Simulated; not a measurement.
Here is a crystal structure:

```cif
data_structure
_symmetry_space_group_name_H-M 'C 2/m'
_symmetry_Int_Tables_number 12
_cell_length_a 12.0960
_cell_length_b 4.1033
_cell_length_c 6.9190
_cell_angle_alpha 90.000
_cell_angle_beta 124.782
_cell_angle_gamma 90.000
_cell_volume 282.05
loop_
_atom_site_label
_atom_site_type_symbol
_atom_site_symmetry_multiplicity
_atom_site_Wyckoff_symbol
_atom_site_fract_x
_atom_site_fract_y
_atom_site_fract_z
_atom_site_occupancy
Al1 Al 2 d 0.00000 0.50000 0.50000 1
Al2 Al 4 i 0.84435 0.00000 0.14944 1
Al3 Al 4 i 0.62180 0.00000 0.23835 1
Cu1 Cu 2 a 0.00000 0.00000 0.00000 1
Cu2 Cu 4 i 0.24185 0.50000 0.72453 1
Cu3 Cu 4 i 0.89098 0.00000 0.55391 1
```

> Characterise the structure given above.

Formula: AlCu. It belongs to space group C2/m (No. 12) and has a base-centred monoclinic lattice. The cell comprises 10 formula units: 10 Al, 10 Cu.

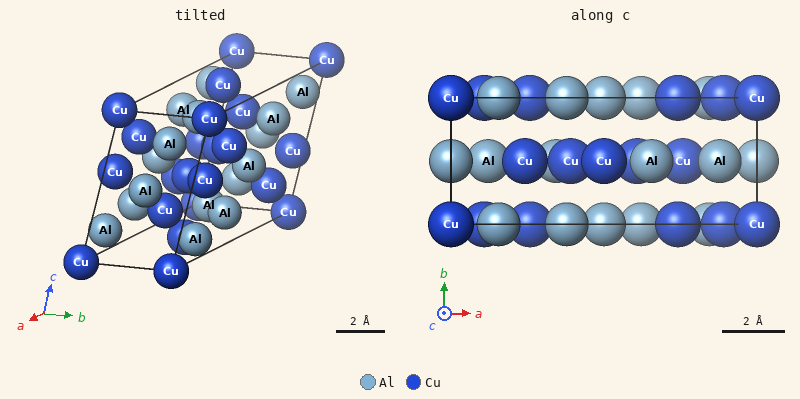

Structure drawing (spheres-only), viewed slightly off an axis and along the c axis. Atoms at the boundary of the conventional unit cell (the box) are drawn once for each face, edge or corner they touch.

It goes back to a structure as deposited in the Crystallography Open Database. Earlier steps of the study, as a rule a relaxation of our own, may have changed the cell and positions, so they can lie some per cent off the listed ones. A calculation with the program used it as input.

Time and hardware: a run of the PBE single point behind this (10 atoms in its input) took 28 s of wall time on 4 threads of Arm Neoverse V2, with a peak memory of 1.3 GiB. The command was `dft run input.yaml --threads 4 --pin off --max-ram 10240MiB --backend cpu --events-out ev --progress --plain --runs-dir out`. The host was shared with other jobs. The program was a development build.
